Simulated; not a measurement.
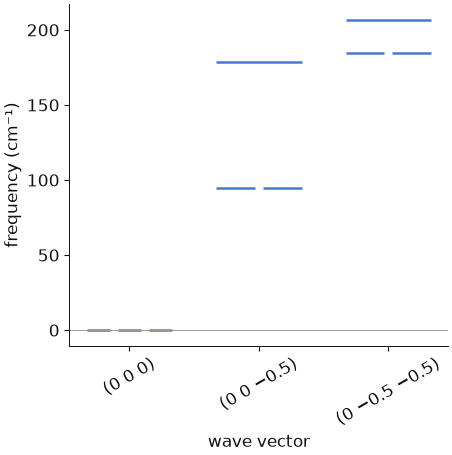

Plotted: phonon frequencies at several wave vectors (in fractions of the reciprocal vectors of the given cell) for Ti, space group Fm-3m (No. 225). Imaginary frequencies are drawn as negative.

Starting cell:
```xyz
1
Lattice="0.0000 2.0601 2.0601 2.0601 0.0000 2.0601 2.0601 2.0601 0.0000" Properties=species:S:1:pos:R:3 pbc="T T T"
Ti    0.0000    0.0000    0.0000
```

Computed with an electronic-structure code: harmonic phonon frequencies at the irreducible points of a q mesh with atoms at rest in the given cell, q in fractions of the reciprocal cell vectors, no long-range term at q = 0, imaginary frequencies are negative, the first points where there are many; plane waves with PAW datasets. Level: PBE, no spin polarisation.

- wave cutoff: 420 eV
- k mesh: 20×20×20
- occupations: Fermi–Dirac
- smearing width: 0.15 eV
- pressure: 0 GPa
- phonon method: linear response
- q mesh: 2×2×2

What do the frequencies say about stability?

No frequency is imaginary, so the structure is stable to these displacements at the wave vectors computed.

Where does the highest mode lie?

The highest mode among the wave vectors computed lies at 206.9 cm⁻¹, at (0 −0.5 −0.5).

Note: metal sensitive to the k mesh.

The computed values:

| at | frequency (cm⁻¹) |
| --- | --- |
| (0 0 0) | 0.0 |
| (0 0 0) | 0.0 |
| (0 0 0) | 0.0 |
| (0 0 −0.5) | 94.9 |
| (0 0 −0.5) | 94.9 |
| (0 0 −0.5) | 178.6 |
| (0 −0.5 −0.5) | 184.7 |
| (0 −0.5 −0.5) | 184.7 |
| (0 −0.5 −0.5) | 206.9 |

Run time: the PBE phonon run behind this took 89 s on one thread of Intel Xeon Platinum 8259CL (Skylake/Cascade Lake), with a peak memory of 1.3 GiB. Command: `dft run input.yaml --threads 1 --pin off --max-ram 3072MiB --backend cpu --events-out ev --progress --plain --runs-dir out`. The host was shared, and the program was a development build.
